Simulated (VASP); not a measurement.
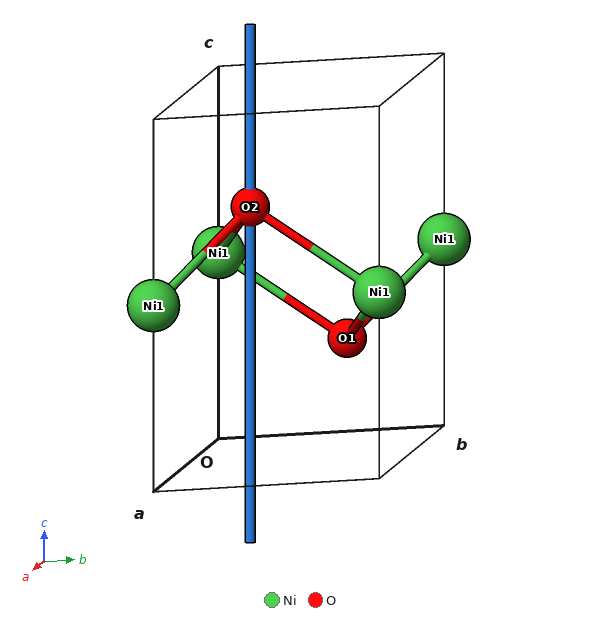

For NiO2, a cell listed in the Materials Project, as set up for an electronic-structure calculation: the coloured rod is the axis of a symmetry operation of the crystal. All values are computed from the atomic coordinates in the standard setting (tolerance 0.002 Å).

a = 2.799 Å, b = 2.799 Å, c = 4.618 Å, α = 90.00°, β = 90.00°, γ = 120.00°.

```tsv
atom	x	y	z
Ni1	0.0000	0.0000	0.5000
O1	0.3333	0.6667	0.2940
O2	0.6667	0.3333	0.7060
```

Take the operation x, y, z → −x+y+1, −x+1, z.

Q: What kind of operation is it, and where does it lie?

A: It is a 3-fold rotation, about the line along [0 0 1] through (2/3, 1/3, 1/2).

Q: Onto which atom does it carry each atom (up to whole multiples of a, b and c)?

A: Ni1 → Ni1, O1 → O1, O2 → O2.

The PBE single point behind this (3 atoms in its input) took 75 s of wall time on one MPI rank of Intel Xeon Platinum 8488C (Sapphire Rapids). Command: `mpirun -np 1 vasp_std > vasp.out`. The host was shared with other jobs.
